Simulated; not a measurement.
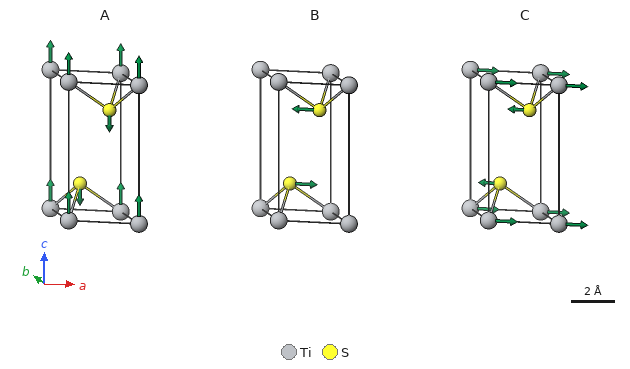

Modes of solid TiS₂, space group P-3m1 (No. 164), at the zone centre (one member of each degenerate set). The green arrows give the relative displacements of the atoms. The picture is a ball-and-stick view of the cell of the calculation, seen slightly off an axis.

The calculation used DFT PBE, scalar-relativistic, plane waves, PAW.

The frequencies depend somewhat on the k-mesh and the smearing.

Question: Which are infrared-active and which Raman-active?

Answer: A is A₂u, infrared-active by symmetry (359 cm⁻¹). B is E_g, Raman-active by symmetry (233 cm⁻¹). C is E_u, infrared-active by symmetry (141 cm⁻¹). The crystal has a centre of inversion, so no mode is both. In a metal the free carriers screen the infrared response.

Limits of the set-up: without a dispersion correction the spacing of layers or molecules that only dispersion holds together is unreliable.

Run time: the PBE phonon run behind this needed 36 min of wall time on one thread of Intel Xeon 6975P-C (Granite Rapids), with a peak memory of 2.5 GiB. The host was shared with other jobs. The program was a development build.
